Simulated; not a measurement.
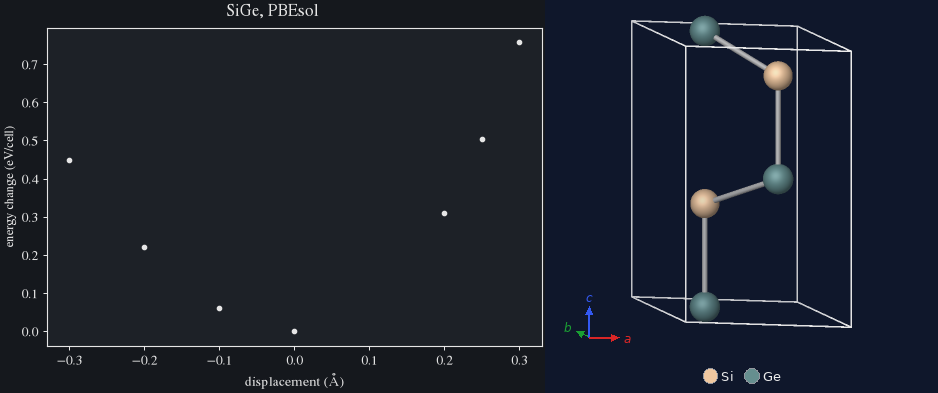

The plot gives the computed energy change against displacement for SiGe, space group P6_3mc (No. 186). The cell is drawn beside the plot.

The given structure:
```yaml
crystal:
  lattice:
    - [3.90445, 0.00000, 0.00000]
    - [-1.95223, 3.38135, 0.00000]
    - [0.00000, 0.00000, 6.45078]
  atoms:
    - { symbol: Si, position: [0.66667, 0.33333, 0.87461] }
    - { symbol: Si, position: [0.33333, 0.66667, 0.37461] }
    - { symbol: Ge, position: [0.66667, 0.33333, 0.50039] }
    - { symbol: Ge, position: [0.33333, 0.66667, 0.00039] }
```

Computed with an electronic-structure code: one atom of a crystal moved along a line, all else fixed, by plane-wave density functional theory with PAW datasets, free energies less that of the undisturbed cell; scalar-relativistic. Level: PBEsol, no spin polarisation.

```csv
setting,value
wave cutoff,420 eV
k mesh,12×12×6
occupations,Gaussian
smearing width,0.03 eV
k shift,"(0, 0, 0) (mesh steps)"
start,as given
moved atom,3
direction,"(0, 0, 1) (Cartesian unit vector)"
```

The points at displacement 0.05 Å, 0.10 Å and 0.15 Å are left out of the plot. What values does the calculation give there?

```csv
displacement (Å),energy change (eV/cell)
0.05,0.0166
0.10,0.0706
0.15,0.1667
```

Caveats: gap closes along the scan on a mesh chosen for the insulator; narrow smearing for a metal; reference crystal is not relaxed.

Run times: 10 of the runs behind this (PBEsol single point; inputs of 4 atoms) took 7.7 to 13 s of wall time each (median 8.8 s), on 2 threads of Intel Xeon Platinum 8259CL (Skylake/Cascade Lake). Launch command: `dft run input.yaml --threads 2 --pin off --max-ram 5120MiB --backend cpu --events-out ev --progress --plain --runs-dir out`. The hosts were shared, and the program was a development build.
